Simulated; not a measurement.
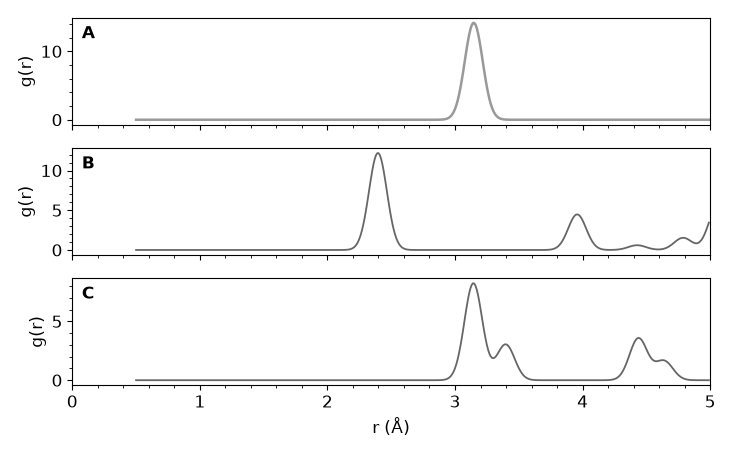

Calculated partial radial distribution functions of MoS2, each distance broadened by a Gaussian of σ = 0.07 Å. Basis of the simulation: the end point of a relaxation with DFT PBE+D3(BJ), scalar-relativistic, plane waves, PAW.

```cif
data_structure
_symmetry_space_group_name_H-M 'R3m:H'
_symmetry_Int_Tables_number 160
_cell_length_a 3.1531
_cell_length_b 3.1531
_cell_length_c 17.9921
_cell_angle_alpha 90.000
_cell_angle_beta 90.000
_cell_angle_gamma 120.000
_cell_volume 154.91
loop_
_atom_site_label
_atom_site_type_symbol
_atom_site_symmetry_multiplicity
_atom_site_Wyckoff_symbol
_atom_site_fract_x
_atom_site_fract_y
_atom_site_fract_z
_atom_site_occupancy
Mo1 Mo 3 a 0.66667 0.33333 0.33331 1
S1 S 3 a 0.00000 0.00000 0.24645 1
S2 S 3 a 0.33333 0.66667 0.08693 1
```

Q: The panels are unlabelled. Name the pair for each.

A: panel A is Mo–Mo (first distance 3.15 Å); panel B is Mo–S (first distance 2.40 Å); panel C is S–S (first distance 3.13–3.15 Å).

Q: Tabulate the first and second shells, merging distances less than 0.12 Å apart and averaging over sites.

A:
```tsv
pair	first shell (Å)	neighbours in it	second shell (Å)	neighbours in the second
Mo–Mo	3.15	6 Mo per Mo	beyond the range	–
Mo–S	2.40	6 S per Mo	3.96	6
S–S	3.13–3.15	7 S per S	3.40	3
```
